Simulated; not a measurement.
# Two runs on HfN

System: HfN (Fm-3m, 2 atoms in the cell).
Method of run A: DFT r2SCAN, scalar-relativistic, plane waves, PAW, no spin polarisation.

The structure derives from an entry of the Crystallography Open Database. Text and figures count atoms from 1; the logs count them from 0 in places.

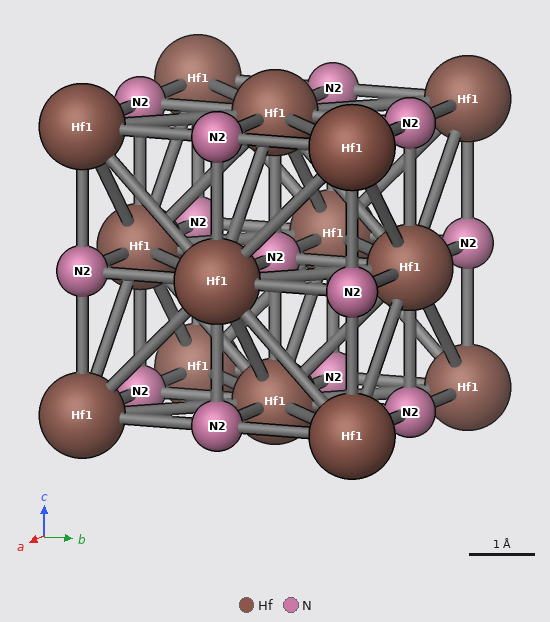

Fig. 1: The structure (ball-and-stick view of the cell 4 times as large as that of the calculation, set on its symmetry axes, seen slightly off an axis; atoms are numbered from 1 in the order of the input). An atom can appear more than once, as a periodic image.

Input file, run A:
```yaml
crystal:
  lattice:
    - [3.1999394429, 0.0, 0.0]
    - [0.0, 3.1999394429, 0.0]
    - [1.5999697215, 1.5999697215, 2.2626988795]
  atoms:
    - { symbol: Hf, position: [0.0, 0.0, 0.0] }
    - { symbol: "N", position: [0.5, 0.5, 0.0] }
basis:
  ecutwfc: 500
kpoints:
  mp_grid: { grid: [11, 11, 15] }
hamiltonian:
  xc: r2scan
scf:
  occupations: { method: gaussian, width: 0.1 }
output:
  forces: true
  stress: true
  eigenvalues: true
```

Command:
```bash
dft run input.yaml --threads 2 --pin off --max-ram 5120MiB --backend cpu --events-out ev --progress --plain --runs-dir out
```

Hardware: 2 threads of AMD EPYC (Zen 5), 32 GiB of memory available, shared host.

Output, shortened to warnings, some set-up lines, iterations and results (run A):
```
Warning: crystal.symmetry: narrowed to the stabiliser of the k-point mesh — unitary ops 48 → 4; excluded 44 operations that carry a point of the 11×11×15 mesh (shift [0, 0, 0]) off the mesh (the run samples exactly the mesh kpoints.mp_grid names, as under crystal.symmetry.detect: false, and its converged state has the mesh's symmetry, not the crystal's; ε∞, the Born charges and the force …
Basis set: ecut = 500 eV, 609 PW (Γ), exchange–correlation on 96×96×96 points (64 copies of the dense FFT grid, shifted against one another)
Symmetry: 4 space group operations
k-points: 498 of 1815
Initial density: superposition of atomic densities (neutral atoms: chi_scale 0, normalization atom), corrected by the library's trained network
[...]
SCF iter   1: F=—  HF=-16121.580058 eV  |F-HF|=—  |Δ(HF+E_count)|=         —  Δρ=1.16e-2  dr2=2.78e-2  dr2_τ=1.39e-1  ethr=1.77e-3  ⟨swp⟩=4.3  Hψ=39117  notcnv=0
SCF iter   2: F=—  HF=-16121.634002 eV  |F-HF|=—  |Δ(HF+E_count)|=   5.39e-2  Δρ=7.59e-3  dr2=1.50e-2  dr2_τ=8.20e-4  ethr=8.98e-5  ⟨swp⟩=2.0  Hψ=23715  notcnv=0  defer=188
SCF iter   3: F=—  HF=-16121.632170 eV  |F-HF|=—  |Δ(HF+E_count)|=   1.83e-3  Δρ=4.76e-3  dr2=4.12e-3  dr2_τ=3.35e-4  ethr=4.85e-5  ⟨swp⟩=2.6  Hψ=15601  notcnv=0  defer=188
SCF iter   4: F=—  HF=-16121.632395 eV  |F-HF|=—  |Δ(HF+E_count)|=   2.25e-4  Δρ=2.20e-3  dr2=1.17e-3  dr2_τ=4.15e-5  ethr=1.33e-5  ⟨swp⟩=1.0  Hψ=11667  notcnv=0  defer=188
SCF iter   5: F=—  HF=-16121.632399 eV  |F-HF|=—  |Δ(HF+E_count)|=   3.75e-6  Δρ=4.54e-4  dr2=4.20e-5  dr2_τ=1.91e-6  ethr=3.76e-6  ⟨swp⟩=2.0  Hψ=15182  notcnv=0  defer=188
SCF iter   6: F=—  HF=-16121.632427 eV  |F-HF|=—  |Δ(HF+E_count)|=   2.81e-5  Δρ=1.49e-4  dr2=6.36e-6  dr2_τ=1.34e-7  ethr=1.35e-7  ⟨swp⟩=2.0  Hψ=15524  notcnv=0  defer=188
SCF iter   7: F=—  HF=-16121.632429 eV  |F-HF|=—  |Δ(HF+E_count)|=   1.92e-6  Δρ=4.87e-5  dr2=6.04e-7  dr2_τ=5.66e-8  ethr=2.05e-8  ⟨swp⟩=2.0  Hψ=15818  notcnv=0  defer=188
SCF iter   8: F=-16121.632429 eV  HF=-16121.632429 eV  |F-HF|=1.06e-10  |Δ(HF+E_count)|=   1.99e-8  Δρ=7.67e-6  dr2=7.61e-9  dr2_τ=2.21e-9  ethr=3.23e-10  ⟨swp⟩=4.7  Hψ=43431 …
SCF 1 converged in 8 iterations: F = -16121.632429 eV  dr2 = 7.61e-9
SCF converged after 8 iterations
Free energy (F): -16121.632429 eV
Harris-Foulkes:  -16121.632429 eV  (|F-HF|=1.06e-10)
Internal energy: -16121.628909 eV  (E = F + TS)
E sigma→0 (E₀):  -16121.630669 eV
Entropy (-TS):   -0.003519 eV (-1.760 meV/atom)
Fermi energy:    23.892707 eV
--- Per-component energies (eV) ---
  E_band       = 159.248755
  E_kinetic    = 557.979728
  E_local      = -4736.872165  (includes V_loc(G=0)·N_el)
  E_nonlocal   = -1203.300677
  E_hartree    = 2250.027998
  E_xc         = -344.760043
  E_vxc        = -380.121526  (∫ρ·V_xc dr)
  E_paw        = -7080.827175  (= ΣΔE_a)
  E_vpaw       = 1402.307055  (= ΣTr[D̂ρ^β])
  E_aug_tail   = 0.000016  (compensation charges beyond the density's cutoff)
  E_vtau       = 19.200800  (kinetic-family band-sum trace: ∫τ·v_τ [+ j·A + Jᵃ·Aᵃ] dr)
  E_ewald      = -5564.168549
  E_core_change = 0.291957  (= ΣΔE_core)
  E_smearing   = -0.003519  (= −TS)
  E_closure    = 0.000000  (closes the sum)
  Σ components = -16121.632429   (vs F -16121.632429, Δ=0.00e0)
--- Forces (eV/Å), atoms counted from 1 ---
  atom   1  Hf     0.00000000     0.00000000     0.00000000
  atom   2  N      0.00000000     0.00000000     0.00000000
  max |Σ_I F_I| component: 2.47e-32 eV/Å
--- Stress (GPa, compression-positive) ---
        0.232355       0.098844       0.060045
        0.098844       0.232355       0.060045
        0.060045       0.060045      -0.366062
  P = ⅓ Tr σ = 0.0329 GPa (0.329 kbar)
```

The input of run B differs as follows (lines with − go, lines with + come):
```diff
-  ecutwfc: 500
+  ecutwfc: "44.1 Ry"
+  ecutrho_ratio: 6
+  hubbard: { sites: [{ species: Hf, l: d, u_eff: 4.0 }], double_counting: fll }
```

Predict how the results change.

The total energies belong to different models, so their difference says nothing on which is more stable or more accurate. The pressure goes from 0.03 to 5.83 GPa. The SCF takes 9 iterations against 8. The plane waves at Γ go from 609 to 749. On the same kind of shared host run B took about 2.2 times as long. The two runs start from different initial densities, which also moves the count.

Output, shortened to warnings, some set-up lines, iterations and results (run B):
```
Warning: crystal.symmetry: narrowed to the stabiliser of the k-point mesh — unitary ops 48 → 4; excluded 44 operations that carry a point of the 11×11×15 mesh (shift [0, 0, 0]) off the mesh (the run samples exactly the mesh kpoints.mp_grid names, as under crystal.symmetry.detect: false, and its converged state has the mesh's symmetry, not the crystal's; ε∞, the Born charges and the force …
Basis set: ecut = 600.0110667240353 eV, 749 PW (Γ), exchange–correlation on 128×128×128 points (64 copies of the dense FFT grid, shifted against one another)
Symmetry: 4 space group operations
k-points: 498 of 1815
Initial density: superposition of atomic densities (chi_scale 0.1, normalization cell, long waves kept (reshape's long-wave potential 0.00 eV rms))
[...]
SCF iter   1: F=—  HF=-16117.404651 eV  |F-HF|=—  |Δ(HF+E_count)|=         —  Δρ=6.44e-2  dr2=9.06e-1  dr2_τ=2.79e-1  ethr=2.93e-3  ⟨swp⟩=1.0  Hψ=52863  notcnv=0
SCF iter   2: F=—  HF=-16117.507056 eV  |F-HF|=—  |Δ(HF+E_count)|=   1.02e-1  Δρ=3.67e-2  dr2=2.13e-1  dr2_τ=2.65e-2  ethr=2.92e-3  ⟨swp⟩=2.0  Hψ=17736  notcnv=0
SCF iter   3: F=—  HF=-16117.589779 eV  |F-HF|=—  |Δ(HF+E_count)|=   8.27e-2  Δρ=1.35e-2  dr2=2.00e-2  dr2_τ=2.38e-3  ethr=6.88e-4  ⟨swp⟩=2.4  Hψ=18841  notcnv=0  defer=17
SCF iter   4: F=—  HF=-16117.599213 eV  |F-HF|=—  |Δ(HF+E_count)|=   9.43e-3  Δρ=4.39e-3  dr2=3.62e-3  dr2_τ=9.34e-4  ethr=6.44e-5  ⟨swp⟩=2.3  Hψ=20997  notcnv=0  defer=168
SCF iter   5: F=—  HF=-16117.596786 eV  |F-HF|=—  |Δ(HF+E_count)|=   2.43e-3  Δρ=2.04e-3  dr2=7.27e-4  dr2_τ=2.20e-5  ethr=1.17e-5  ⟨swp⟩=2.0  Hψ=17630  notcnv=0  defer=168
SCF iter   6: F=—  HF=-16117.597772 eV  |F-HF|=—  |Δ(HF+E_count)|=   9.86e-4  Δρ=5.07e-4  dr2=3.94e-5  dr2_τ=3.33e-6  ethr=2.35e-6  ⟨swp⟩=2.0  Hψ=18393  notcnv=0  defer=177
SCF iter   7: F=—  HF=-16117.597837 eV  |F-HF|=—  |Δ(HF+E_count)|=   6.45e-5  Δρ=2.12e-4  dr2=7.88e-6  dr2_τ=3.30e-7  ethr=1.27e-7  ⟨swp⟩=2.0  Hψ=17531  notcnv=0  defer=177
SCF iter   8: F=—  HF=-16117.597853 eV  |F-HF|=—  |Δ(HF+E_count)|=   1.61e-5  Δρ=2.76e-5  dr2=6.68e-8  dr2_τ=3.49e-8  ethr=3.23e-10  ⟨swp⟩=5.7  Hψ=54927  notcnv=0
SCF iter   9: F=-16117.597853 eV  HF=-16117.597853 eV  |F-HF|=1.97e-8  |Δ(HF+E_count)|=   2.00e-7  Δρ=1.02e-5  dr2=1.81e-8  dr2_τ=9.34e-10  ethr=2.15e-10  ⟨swp⟩=4.9  Hψ=41333 …
SCF 1 converged in 9 iterations: F = -16117.597853 eV  dr2 = 1.81e-8
SCF converged after 9 iterations
Free energy (F): -16117.597853 eV
Harris-Foulkes:  -16117.597853 eV  (|F-HF|=1.97e-8)
Internal energy: -16117.594601 eV  (E = F + TS)
E sigma→0 (E₀):  -16117.596227 eV
Entropy (-TS):   -0.003252 eV (-1.626 meV/atom)
Fermi energy:    24.568119 eV
--- Per-component energies (eV) ---
  E_band       = 159.079243
  E_kinetic    = 558.290006
  E_local      = -4734.438635  (includes V_loc(G=0)·N_el)
  E_nonlocal   = -1203.011691
  E_hartree    = 2247.393838
  E_xc         = -345.012225
  E_vxc        = -380.349098  (∫ρ·V_xc dr)
  E_hubbard    = 3.985217  (on-site DFT+U / exact-exchange correction)
  E_vhub       = 2.469250  (the Hubbard potential's part of the band-sum identity)
  E_paw        = -7080.924519  (= ΣΔE_a)
  E_vpaw       = 1402.191802  (= ΣTr[D̂ρ^β])
  E_aug_tail   = 0.000000  (compensation charges beyond the density's cutoff)
  E_vtau       = 19.147030  (kinetic-family band-sum trace: ∫τ·v_τ [+ j·A + Jᵃ·Aᵃ] dr)
  E_ewald      = -5564.168549
  E_core_change = 0.291957  (= ΣΔE_core)
  E_smearing   = -0.003252  (= −TS)
  E_closure    = 0.000000  (closes the sum)
  Σ components = -16117.597853   (vs F -16117.597853, Δ=0.00e0)
--- Forces (eV/Å), atoms counted from 1 ---
  atom   1  Hf    -0.00000000     0.00000000     0.00000000
  atom   2  N      0.00000000     0.00000000     0.00000000
  max |Σ_I F_I| component: 1.97e-31 eV/Å
--- Stress (GPa, compression-positive) ---
        5.995652       0.037909       0.012067
        0.037909       5.995652       0.012067
        0.012067       0.012067       5.512768
  P = ⅓ Tr σ = 5.8347 GPa (58.347 kbar)
Occupation matrices written to [file]
```

The two runs side by side:

| quantity | run A | run B |
| --- | --- | --- |
| outcome | converged | converged |
| free energy per atom (eV) | −8060.8162 | −8058.7989 |
| energy per atom, smearing taken to zero (eV) | −8060.8153 | −8058.7981 |
| gap on the mesh (eV) | 0.00 | 0.00 |
| pressure (GPa) | 0.03 | 5.83 |
| largest force (eV/Å) | 0.000 | 0.000 |
| SCF iterations | 8 | 9 |
| irreducible k-points | 498 | 498 |
| plane waves at Γ | 609 | 749 |
| wall time (shared host) | 4.1 s | 9.2 s |

For both runs: Warnings: the k-point mesh lowers the symmetry that the run can use. Spin–orbit coupling is left out, which matters for Hf. The cell holds an odd number of electrons but the run has no spin polarisation. For run B: The cell is under a pressure of 5.8 GPa at this level, so it is not at its volume of zero pressure.
